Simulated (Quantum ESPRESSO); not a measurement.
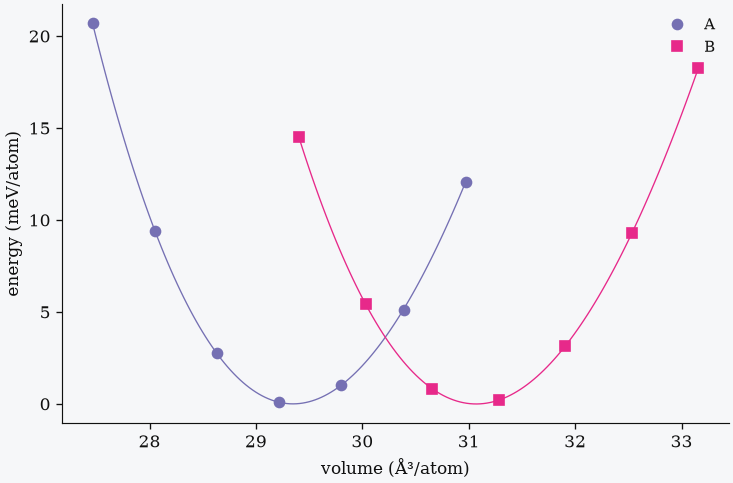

The figure compares two calculations of the energy against volume, each curve from its own zero. The first is for InTe, space group Fm-3m (No. 225).

The cell holds 2 atoms.

Computed with Quantum ESPRESSO 7.5: plane-wave DFT, no spin polarisation; energies at scaled volumes of the given cell, shape and fractions fixed, counted from the fit's minimum, third-order Birch-Murnaghan fit. Level: PBEsol.

k mesh 8×8×8; occupations Fermi–Dirac; smearing width 0.05 eV; potentials PseudoDojo 0.4.1 SR PBEsol standard; wave cutoff 1088 eV; density cutoff 4354 eV.

In the second, In is replaced by Sn on all its sites, which gives SnTe in the same structure.

### Which of A and B is the second calculation, and what did the change do?

B. The equilibrium volume rises from 29.35 to 31.07 Å³/atom (+5.9 %) and the bulk modulus falls from 48.0 to 47.0 GPa (−2.1 %).

V0 and the bulk modulus come from third-order Birch–Murnaghan fits.

Of two timed runs behind this (PBEsol equation of state; inputs of 2 atoms), the shorter needed 4.2 min of wall time and the longer 5.2 min, on one thread of Arm Neoverse V1. Launch command: `OMP_NUM_THREADS=1 pw.x -in pw.in > pw.out`. The hosts were shared with other jobs, which can slow a run.
